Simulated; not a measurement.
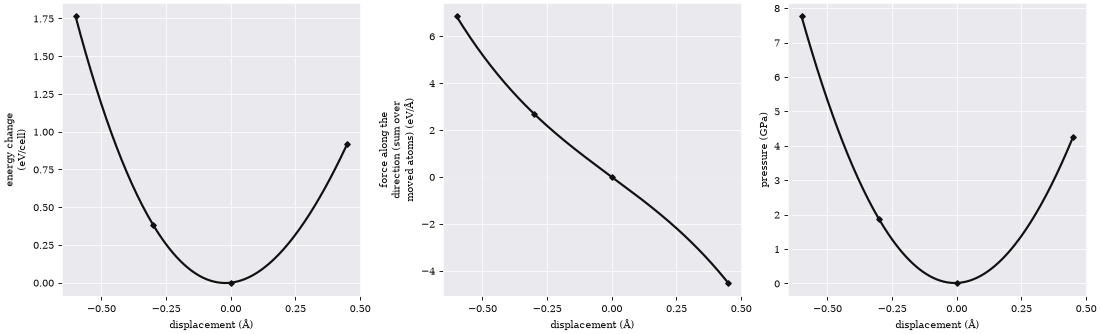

The picture above shows the energy change, force along the direction (sum over moved atoms) and pressure against displacement for AlNi, space group Pm-3m (No. 221).

Starting cell:
```
CELL_PARAMETERS angstrom
-2.89308 2.89308 2.89308
2.89308 -2.89308 2.89308
2.89308 2.89308 -2.89308
ATOMIC_POSITIONS crystal
Al 0.50000 0.50000 0.00000
Al 0.00000 0.00000 0.00000
Al 0.00000 0.50000 0.50000
Al 0.50000 0.00000 0.50000
Ni 0.50000 0.50000 0.50000
Ni 0.00000 0.00000 0.50000
Ni 0.00000 0.50000 0.00000
Ni 0.50000 0.00000 0.00000
```

How it was computed, with an electronic-structure code: one atom of a crystal moved along a line, all else fixed, by plane-wave density functional theory with PAW datasets, free energies less that of the undisturbed cell, pressure positive in compression; scalar-relativistic. Level: PBE, no spin polarisation.

```tsv
setting	value
wave cutoff	420 eV
k mesh	14×14×14
occupations	Gaussian
smearing width	0.15 eV
k shift	(0, 0, 0) (mesh steps)
start	relaxed
moved atom	1
direction	(0.7071, 0.7071, 0) (Cartesian unit vector)
```

> Is the starting structure at a minimum along this coordinate?

Yes: the energy rises on both sides of the starting structure, which is therefore a minimum along this path.

> Read off the course of the force along the direction (sum over moved atoms).

It falls from 6.8 eV/Å at displacement −0.60 Å to −4.5 eV/Å at 0.45 Å, and changes sign near 0.00 Å.

Caveats: no spin polarisation, a magnetic state may lie lower.

Cost: 4 of the runs behind this (PBE single point; inputs of 8 atoms) needed 10 to 73 s of wall time each, on one thread of AMD EPYC 9R45 (Zen 5). Launch command: `dft run input.yaml --threads 1 --pin off --max-ram 2560MiB --backend cpu --events-out ev --progress --plain --runs-dir out`. The hosts were shared with other jobs. The program was a development build.
